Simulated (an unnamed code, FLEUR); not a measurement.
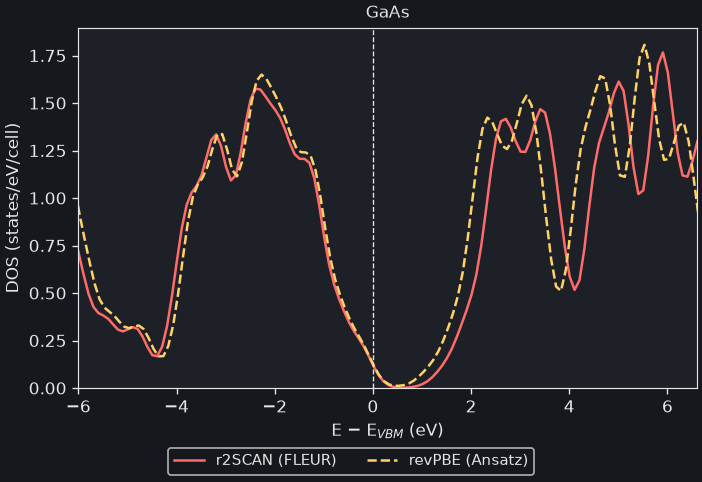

Total densities of states of zincblende GaAs, space group F-43m (No. 216), 2 atoms in the primitive cell (cubic a = 5.654 Å), by two methods on the same cell. The DOS curves are built from the levels of the k mesh with Gaussians 0.55 eV wide, which also blur the band edges; ripples of that width can come from the mesh. Each is counted from its own valence-band top.

What changes from one method to the other?

Answer. r2SCAN (FLEUR) gives a gap of 1.02 eV and revPBE (unnamed code) gives a gap of 0.61 eV.

Settings. r2SCAN (FLEUR): all-electron, no spin polarisation, no spin-orbit coupling, 8×8×8 k mesh, Fermi-Dirac smearing of 0.05 eV (FLEUR). revPBE (unnamed code): unnamed-code PAW, no spin polarisation, no spin-orbit coupling, 8×8×8 k mesh, 420 eV cutoff, Fermi-Dirac smearing of 0.05 eV (unnamed code).

Gaps are the smallest over all k points computed. The two runs differ in program as well. Spin-orbit coupling is left out, which matters for As. LDA, GGA and most meta-GGA functionals understate gaps. revPBE (unnamed code): the PAW data sets were made with another functional. r2SCAN (FLEUR): the meta-GGA is that of a development version, with a GGA for the radial functions and cores and without core tails.

Wall times with 2 atoms in the input: revPBE band structure in the unnamed code, 8.9 s on 2 threads of Intel Xeon at 2.5 GHz (Skylake/Cascade Lake). The hosts were shared with other jobs. The unnamed code was a development build.
